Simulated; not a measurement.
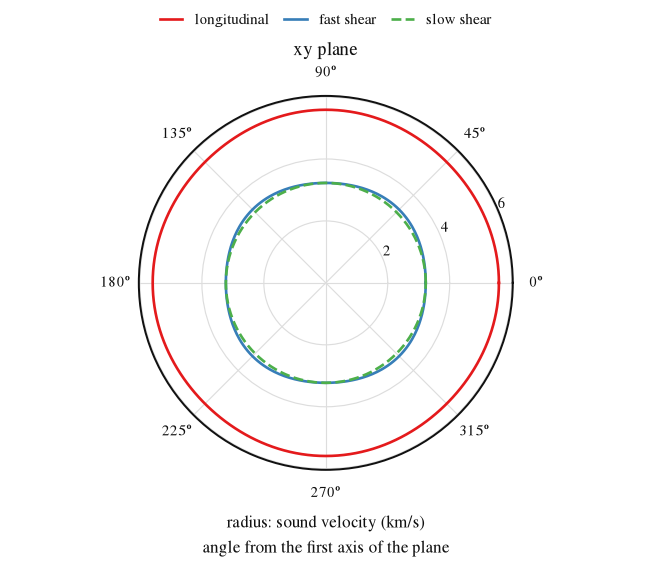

The figure shows the sound velocities against the direction of travel in the xy plane, from the elastic constants and the density for MgSe, space group Fm-3m (No. 225).

Starting cell:
```
CELL_PARAMETERS angstrom
0.00000 2.72550 2.72550
2.72550 0.00000 2.72550
2.72550 2.72550 0.00000
ATOMIC_POSITIONS crystal
Se 0.50000 0.50000 0.50000
Mg 0.00000 0.00000 0.00000
```

Calculation: plane-wave DFT, no spin polarisation; elastic constants in Voigt order on the axes of the given cell. Level: PBE.

```json
{"setting": "k mesh", "value": "6×6×6"}
{"setting": "occupations", "value": "fixed"}
{"setting": "potentials", "value": "built-in PAW"}
{"setting": "wave cutoff", "value": "420 eV"}
{"setting": "density cutoff", "value": "1680 eV"}
{"setting": "program settings", "value": "xc grid level 2, xc grid task forces"}
```

Question: How fast does sound travel along the Cartesian axes?

Answer: Along x the longitudinal wave runs at 5.59 km/s and the transverse ones at 3.23 and 3.23 km/s, the same along y and z; along x + y they run at 5.52, 3.35 and 3.23 km/s (density 4.24 g/cm³).

Cost: the PBE elastic-constant run behind this (2 atoms in its input) took 4.3 s of wall time on 2 threads of Arm Neoverse V1, with a peak memory of 0.32 GiB. Launch command: `dft run input.yaml --threads 2 --pin off --max-ram 5632MiB --backend cpu --events-out ev --progress --plain --runs-dir out`. The host was shared with other jobs. The program was a development build.
